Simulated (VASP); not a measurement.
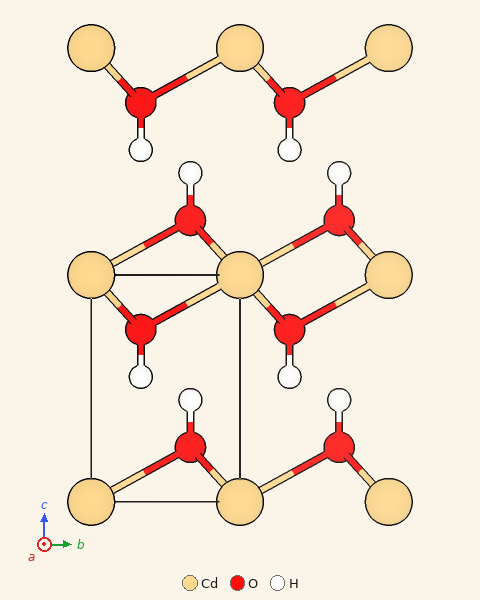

Projection along an edge of the hexagonal mesh, stacking direction c upwards. Every atom sits on one of the three columns of the mesh; call them A, B, C in the order in which they first turn up. The sequence starts with the first layer at or above the cell's origin.

The compound is CdH₂O₂, taken as a cell listed in the Materials Project, as set up for an electronic-structure calculation.

> List the layers of one repeat.

Cd(A) – O(B) – H(B) – H(C) – O(C) (five layers in 4.64 Å).

Heights of the layers:

```csv
layer,atoms (column),height (Å),to next (Å)
1,Cd(A),0.00,1.12
2,O(B),1.12,0.97
3,H(B),2.08,0.47
4,H(C),2.56,0.97
5,O(C),3.53,1.12
```

The PBE single point behind this (5 atoms in its input) took 51 s of wall time on one MPI rank of Intel Xeon Platinum 8488C (Sapphire Rapids). The host was shared with other jobs, which can slow a run.
